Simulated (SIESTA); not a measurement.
## Energy of PtS along an even scaling of the cell

System: PtS (4 atoms in the cell).
Method: Kohn-Sham DFT of a periodic cell, PBEsol, PseudoDojo 0.4 standard, converted to PSML, no spin polarisation (SIESTA 5.4.2).

The 7 runs differ only in the geometry, by an even scaling of the cell at fixed fractional positions. The structure derives from a Materials Project entry.

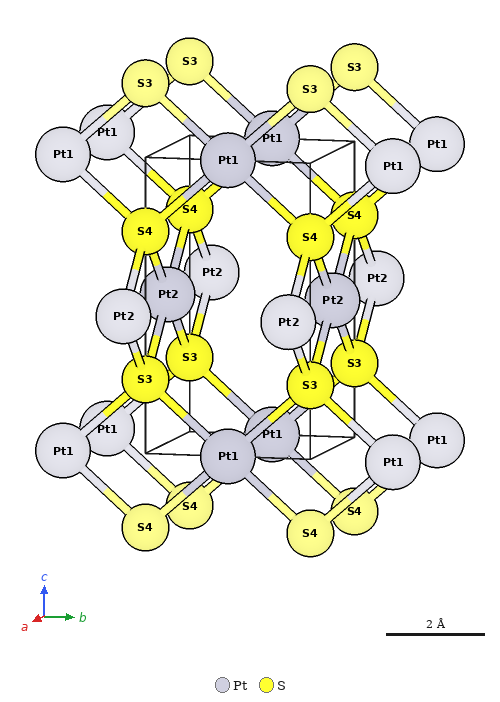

Figure 1. The structure of run 4 (ball-and-stick view of the cell of the calculation, seen slightly off an axis; neighbours outside the cell are drawn fainter; atoms are numbered from 1 in the order of the input). An atom can appear more than once, as a periodic image.

### Input of run 4
```
SystemName                      PtS
SystemLabel                     PtS
NumberOfSpecies                 2
NumberOfAtoms                   4
%block ChemicalSpeciesLabel
  1  78 Pt
  2  16 S
%endblock ChemicalSpeciesLabel

LatticeConstant                 1.0 Ang
%block LatticeVectors
     3.4944617300     0.0000000000     0.0000000000
     0.0000000000     3.4944617300     0.0000000000
     0.0000000000     0.0000000000     6.1162938900
%endblock LatticeVectors
AtomicCoordinatesFormat         Fractional
%block AtomicCoordinatesAndAtomicSpecies
     0.0000000000     0.5000000000     0.0000000000  1  Pt
     0.5000000000     0.0000000000     0.5000000000  1  Pt
     0.0000000000     0.0000000000     0.2500000000  2  S
     0.0000000000     0.0000000000     0.7500000000  2  S
%endblock AtomicCoordinatesAndAtomicSpecies

%block kgrid.MonkhorstPack
    8   0   0  0.0
    0   8   0  0.0
    0   0   5  0.0
%endblock kgrid.MonkhorstPack
XC.Functional                   GGA
XC.Authors                      PBEsol
PAO.BasisSize                   DZP
PAO.EnergyShift                 0.003 Ry
Mesh.Cutoff                     800 Ry
OccupationFunction              FD
ElectronicTemperature           0.05 eV
MaxSCFIterations                120
SCF.MustConverge                false
SCF.Mixer.Method                Pulay
SCF.Mixer.Weight                0.25
SCF.Mixer.History               8
SCF.DM.Tolerance                5.0e-05
SCF.H.Tolerance                 1.0e-03 eV
WriteForces                     true
Charge.Mulliken                 end
Charge.Hirshfeld                end
Charge.Voronoi                  end
SaveRho                         true
SaveElectrostaticPotential      true
%block PAO.Basis
  Pt 5
  n=5 0 2
    2.732 0.000
  n=6 0 2
    7.268 0.000
  n=5 1 2
    3.260 0.000
  n=6 1 1
    7.268
  n=5 2 2
    5.669 0.000
%endblock PAO.Basis
```

Command:
```bash
siesta PtS.fdf > PtS.out 2>&1
```

Run 2 has the same physical settings and fractional positions; its lattice vectors (Å) are:
```
   3.447233    0.000000    0.000000
   0.000000    3.447233    0.000000
   0.000000    0.000000    6.033631
```

### Results, with one run withheld

| run | volume per atom (Å³) | free energy per atom, from the lowest run given (meV) | pressure (GPa) | gap on the mesh (eV) |
| --- | --- | --- | --- | --- |
| 1 | 17.552 | 29.28 | 9.98 | 0.51 |
| 2 | 17.925 | ? | ? | ? |
| 3 | 18.298 | 1.53 | 2.26 | 0.29 |
| 4 | 18.672 | 0.00 | −0.86 | 0.19 |
| 5 | 19.045 | 5.39 | −3.70 | 0.00 |
| 6 | 19.419 | 16.97 | −6.16 | 0.00 |
| 7 | 19.792 | 34.01 | −8.38 | 0.00 |

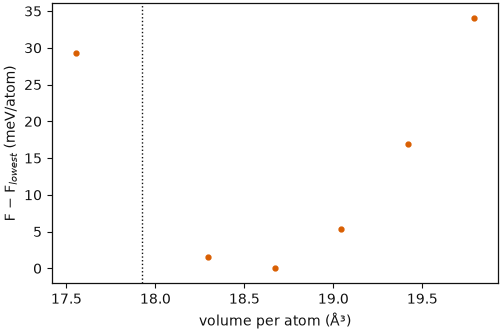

Figure 2. Free energy per atom of the runs given; the dotted line marks run 2.

Fit the runs given and predict run 2.

A cubic polynomial in V^(−2/3) (the Birch–Murnaghan form), fitted to the 6 runs given, misses them by at most 0.02 meV per atom. With x = V^(−2/3) − 0.14158 Å⁻², it reads F = 0.77745 − 2074.9 x + 9.739e+05 x² + 3.7102e+06 x³ (meV per atom). At run 2 it gives 10.97 meV per atom, and the run itself gives 10.88. The slope of the fit gives a pressure −dF/dV of 5.88 GPa there, and the run prints 5.89 GPa. The fit has its minimum at 18.563 Å³ per atom, where V d²F/dV² gives 154 GPa. Cell shape and fractional positions are held, so this is the stiffness under even scaling; the relaxed bulk modulus wasn't computed. The gap on the mesh lies between 0.00 eV (run 5) and 0.51 eV (run 1); run 2 has 0.40 eV. These are gaps of this functional on this mesh, which can miss the band edges; they aren't the measured gap.

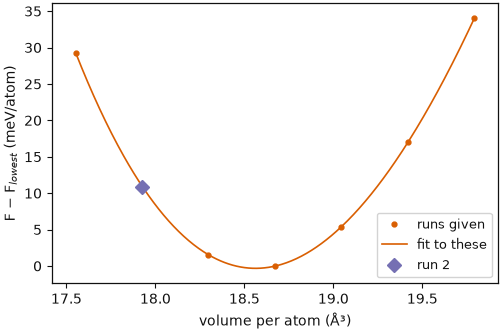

Figure 3. The fit and the withheld run.

### Some lines of the output (run 2)
```
[...]
outcell: Cell volume (Ang**3)        :     71.7002
stepf: Fermi-Dirac step function
siesta: Etot    =     -7696.422611
siesta: FreeEng =     -7696.425554
        iscf     Eharris(eV)        E_KS(eV)     FreeEng(eV)     dDmax    Ef(eV) dHmax(eV)
siesta: E_KS(eV) =            -7704.6846
siesta: E_KS - E_eggbox =     -7704.6846
siesta: Etot    =     -7704.684623
siesta: FreeEng =     -7704.684829
siesta:         Fermi =      -3.988093
siesta: Cell volume =         71.700165 Ang**3
    Orbital volume contribution        =           2.980104 eV
```

Notes: Points of doubt noted for this run: mulliken charges of long orbitals. Spin–orbit coupling is left out, which matters for Pt. With a small basis of atomic orbitals these values can differ much from converged plane-wave results.

Cost: 7 timed runs behind this (PBEsol single point; inputs of 4 atoms) needed 54 to 66 s of wall time each (median 61 s), on one thread of Arm Neoverse V1. Launch command of the longest: `siesta < PtS.fdf > PtS.out 2>&1`. The hosts were shared, so the times are rough.
